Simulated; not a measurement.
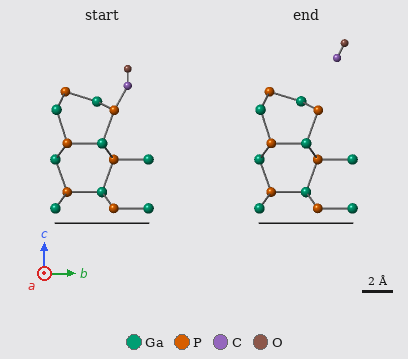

The structure of a slab of composition Ga₆P₆CO (cut from the P6_3mc phase) before (left) and after (right) a constrained relaxation, at one scale.

Style: ball-and-stick. Shown: the 2 × 1 repeat of the cell, outlined in the plane, without the vacuum, along the a axis.

Case: CO put at a hollow Ga-P site. The slab is the (1 0 0) face of GaP with CO on it. 6 atoms are held fixed.

All numbers below come from DFT PBEsol, scalar-relativistic, plane waves, PAW. (plane-wave cutoff 420 eV; k-point mesh 7 × 4 × 1; occupations gaussian; smearing width 0.05 eV; no spin polarisation; dipole correction; atoms relaxed in a fixed cell; force threshold 0.03 eV/Å; at most 70 steps)

Q: Summarise the run.

A: The largest move is that of the O atom, 1.95 Å at 26° to the normal (+c side). Largest moves by element: O 1.95 Å, C 1.92 Å, Ga 0.02 Å, P 0.01 Å. The cell stays as it was. Near-neighbour distances that change, for instance: C–P 1.894 → 3.771 Å, C–Ga 2.207 → 3.693 Å, C–O 1.150 → 1.134 Å, Ga–P 2.398 → 2.391 Å. Near contacts open, among them: C–Ga (2.21 → 3.69 Å), C–P (1.89 → 3.77 Å). The energy falls by 2.340 eV per cell of the calculation in 22 accepted moves (24 points after the start). Largest force component left free by the constraints: 1.9 eV/Å at the start, 0.018 eV/Å at the end. The line search rejected the trial steps at points 11, 16 of the run, counted from 0.

Limits of the set-up: the periodic images lie only 3.8 Å apart, so the values are limited by the cell's size.

Cost: the PBEsol relaxation behind this (14 atoms in its input) took 20 min (wall time) on 2 threads of Intel Xeon at 2.7 GHz, with a peak memory of 1.3 GiB. Command: `dft run input.yaml --threads 2 --pin off --max-ram 5120MiB --backend cpu --events-out ev --progress --plain --runs-dir out`. The host was shared, so the time is rough. The program was a development build.
